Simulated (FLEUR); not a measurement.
# Energy of Pr along an even scaling of the cell

System: Pr (1 atom in the cell).
Method: Kohn-Sham DFT of a periodic cell, RPBE, all-electron, spin-polarised (FLEUR MaX-R8.1 (later development tree)).

The 5 runs differ only in the geometry, by an even scaling of the cell at fixed fractional positions. The structure derives from a Materials Project entry.

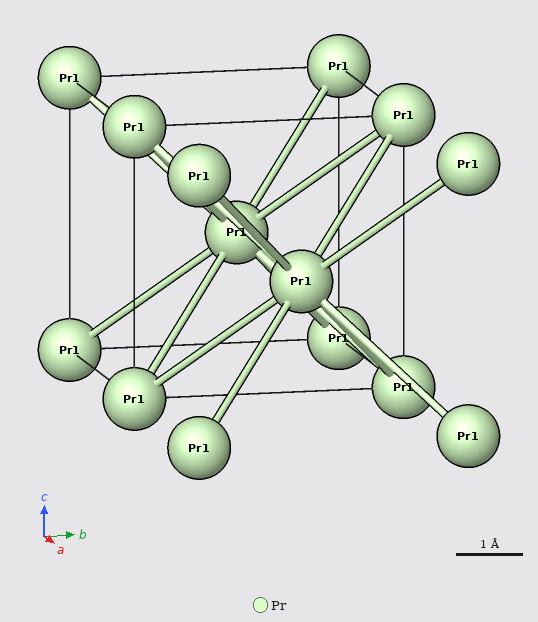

Figure 1. The structure of run 3 (ball-and-stick view of the cell 2 times as large as that of the calculation, set on its symmetry axes, repeated 2 × 1 × 1, seen slightly off an axis; atoms are numbered from 1 in the order of the input).

### Input of run 3
```
<?xml version="1.0" encoding="UTF-8" standalone="no"?>
<fleurInput fleurInputVersion="0.39">
   <comment>
      Pr                                                                                                  
   </comment>
   <calculationSetup>
      <cutoffs Kmax="4.1" Gmax="12.7" GmaxXC="12.7" numbands="0"/>
      <scfLoop itmax="60" minDistance="0.00001" maxIterBroyd="15" imix="Anderson" alpha="0.05" precondParam="0.0" spinf="2.0" sdNocoIR="T"/>
      <coreElectrons ctail="T" frcor="F" kcrel="0" coretail_lmax="0"/>
      <xcFunctional name="Rpbe" relativisticCorrections="F"/>
      <magnetism jspins="2"/>
      <soc l_soc="F" theta="0.0" phi="0.0" spav="F"/>
      <expertModes spex="0" secvar="F"/>
      <geometryOptimization l_f="F" forcealpha="1.0" forcemix="BFGS" epsdisp="0.00001" epsforce="0.00001"/>
      <ldaU l_linMix="F" mixParam="0.05" spinf="1.0"/>
   </calculationSetup>
   <cell>
      <bzIntegration valenceElectrons="13.0" mode="hist" fermiSmearingEnergy="0.00183747">
         <kPointListSelection listName="default-1"/>
         <!-- k-points included here -->
         <xi:include xmlns:xi="http://www.w3.org/2001/XInclude" href="kpts.xml"> </xi:include>
      </bzIntegration>
      <!-- symmetry operations included here -->
      <xi:include xmlns:xi="http://www.w3.org/2001/XInclude" href="sym.xml"> </xi:include>
      <bulkLattice scale="1.0">
         <bravaisMatrix>
            <row-1>   -3.9634589529892916     3.9634589529892916     3.9634589529892916</row-1>
            <row-2>    3.9634589529892916    -3.9634589529892916     3.9634589529892916</row-2>
            <row-3>    3.9634589529892916     3.9634589529892916    -3.9634589529892916</row-3>
         </bravaisMatrix>
      </bulkLattice>
   </cell>
   <atomSpecies>
      <species name="Praseodymi2.000" element="Pr" atomicNumber="59">
         <mtSphere radius="2.66" gridPoints="879" logIncrement="0.015"/>
         <atomicCutoffs lmax="11" lnonsphr="8"/>
         <electronConfig flipSpins="F">
            <coreConfig>(1s1/2) (2s1/2) (2p1/2) (2p3/2) (3s1/2) (3p1/2) (3p3/2) (4s1/2) (3d3/2) (3d5/2) (4p1/2) (4p3/2) (4d3/2) (4d5/2)</coreConfig>
            <valenceConfig>(5s1/2) (5p1/2) (5p3/2) (6s1/2) (4f5/2) (4f7/2)</valenceConfig>
            <stateOccupation state="(4f5/2)" spinUp="0.7857142857143" spinDown="0.5"/>
            <stateOccupation state="(4f7/2)" spinUp="1.7142857142857" spinDown="0.0"/>
         </electronConfig>
         <energyParameters s="6" p="5" d="5" f="4"/>
         <lo type="SCLO" l="0" n="5" eDeriv="0"/>
         <lo type="HELO" l="1" n="6" eDeriv="0"/>
         <lo type="HELO" l="1" n="6" eDeriv="1"/>
         <lo type="SCLO" l="2" n="5" eDeriv="2"/>
         <lo type="SCLO" l="3" n="4" eDeriv="2"/>
      </species>
   </atomSpecies>
   <atomGroups>
      <atomGroup species="Praseodymi2.000">
         <relPos label="                   1">.0000000000 .0000000000 .0000000000</relPos>
         <force calculate="T" relaxXYZ="TTT"/>
      </atomGroup>
   </atomGroups>
   <output dos="F" band="F" slice="F">
      <checks vchk="F" cdinf="F"/>
      <bandDOS minEnergy="-.5*Htr" maxEnergy="0.5*Htr" sigma="0.015" storeEVData="T"/>
      <vacuumDOS vacdos="F" integ="F" star="F" nstars="0" locx1="0.0" locy1="0.0" locx2="0.0" locy2="0.0" nstm="0" tworkf="0.0"/>
      <unfoldingBand unfoldBand="F" supercellX="1" supercellY="1" supercellZ="1"/>
      <plotting iplot="0" polar="F">
         <plot TwoD="T" vec1="  1.0  0.0  0.0" vec2="  0.0  1.0  0.0" vec3="  0.0  0.0  1.0" zero="  0.0  0.0  0.0" file="plot"/>
      </plotting>
      <chargeDensitySlicing numkpt="0" minEigenval="0.0" maxEigenval="0.0" nnne="0" pallst="F"/>
      <specialOutput eonly="F"/>
      <moessbauerParams electricFieldGradient="T" isomerShift="T" coreHyperfine="T" valenceHyperfine="T"/>
      <magneticCircularDichroism mcd="F" energyLo="-10.0" energyUp="0.0"/>
   </output>
  <!-- We include the file relax.xml here to enable relaxations (see documentation) -->
  <xi:include xmlns:xi="http://www.w3.org/2001/XInclude" href="relax.xml"> <xi:fallback/> </xi:include>
</fleurInput>
```

Run 4 has the same physical settings and fractional positions; its lattice vectors (Å) are:
```
  -2.124972    2.124972    2.124972
   2.124972   -2.124972    2.124972
   2.124972    2.124972   -2.124972
```

### Results, with one run withheld

| run | volume per atom (Å³) | free energy per atom, from the lowest run given (meV) |
| --- | --- | --- |
| 1 | 34.691 | 0.00 |
| 2 | 35.429 | 8.82 |
| 3 | 36.905 | 30.26 |
| 4 | 38.381 | ? |
| 5 | 39.119 | 70.70 |

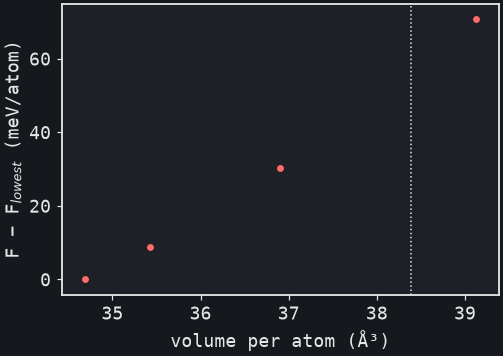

Figure 2. Free energy per atom of the runs given; the dotted line marks run 4.

What should run 4 give?

A quadratic polynomial in V^(−2/3) (the Birch–Murnaghan form), fitted to the 4 runs given, misses them by at most 0.06 meV per atom. With x = V^(−2/3) − 0.09093 Å⁻², it reads F = 23.44 − 9206.3 x + 5.2347e+05 x² (meV per atom). At run 4 it gives 56.31 meV per atom, and the run itself gives 56.24. The fit has no minimum inside this range.

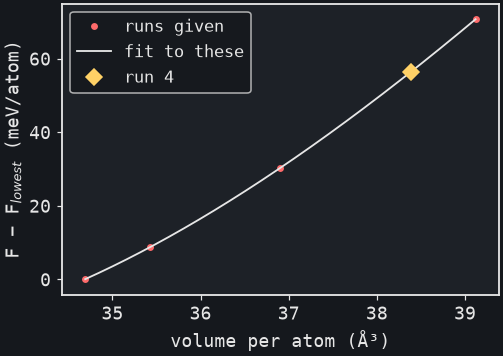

Figure 3. The fit and the withheld run.

### End of the output (run 4)
```
[...]

 Iteration:    36   Distance:       0.04251966 me/bohr^3

 Iteration:    37   Distance:       0.01837815 me/bohr^3

 Iteration:    38   Distance:       0.00884792 me/bohr^3

 Iteration:    39   Distance:       0.00747204 me/bohr^3

 Iteration:    40   Distance:       0.00144587 me/bohr^3

 Iteration:    41   Distance:       0.00131292 me/bohr^3

 Iteration:    42   Distance:       0.00096290 me/bohr^3

 Iteration:    43   Distance:       0.00046003 me/bohr^3

 Iteration:    44   Distance:       0.00045296 me/bohr^3

 Iteration:    45   Distance:       0.00046852 me/bohr^3

 Iteration:    46   Distance:       0.00008298 me/bohr^3

 Iteration:    47   Distance:       0.00005109 me/bohr^3

 Iteration:    48   Distance:       0.00007505 me/bohr^3

 Iteration:    49   Distance:       0.00002304 me/bohr^3

 Iteration:    50   Distance:       0.00000996 me/bohr^3

 ********************************************************************
 Run finished successfully
 Stop message:
   all done
 ********************************************************************
```

Wall-clock times: RPBE band structure, 91 s; RPBE equation of state (4 runs), 75 s to 1.8 min each. They ran on one thread of Arm Neoverse V2. Launch command of the longest: `inpgen -f crystal.txt -profile fastHighL; fleur_MPI`. Each time covers all that its run computed. The hosts were shared with other jobs.
